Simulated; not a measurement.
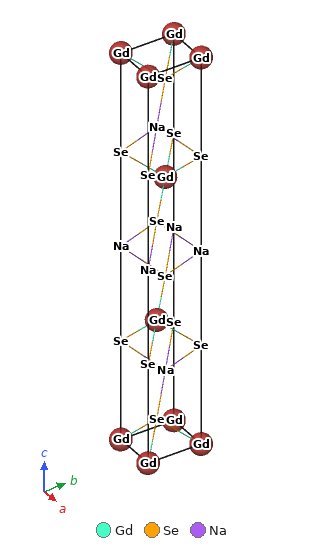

The picture shows: NaGdSe₂. Isosurfaces of the spin density at +2 (red) and −2 e/Å³ (blue), seen slightly off an axis. Sticks mark near contacts.

Space group R-3m; a cell that goes back to a database of computed crystals (as listed there, or changed since), not necessarily the ambient phase; not relaxed (largest force 0.3 eV/Å); computed pressure about −3 GPa in this cell; spin-polarised.

Theory: Kohn-Sham DFT of a periodic cell, r2SCAN, built-in PAW.

In a PAW calculation such maps are meaningful between the atoms, not at the nuclei.

Q: Describe the spin distribution.

A: The largest spin moments sit on Gd: +7.0 μB (×3) in one cell of 12 atoms: parallel main moments, as the calculation's own cell holds one site of this kind. The cell of the calculation (4 atoms) carries 7.0 μB of net spin moment. Only one sign reaches the isovalue.

Time and hardware: a run of the r2SCAN single point behind this (4 atoms in its input) took 2.2 min of wall time on 2 threads of Intel Xeon at 2.5 GHz (Skylake/Cascade Lake), with a peak memory of 1.1 GiB. The host was shared with other jobs. The program was a development build.
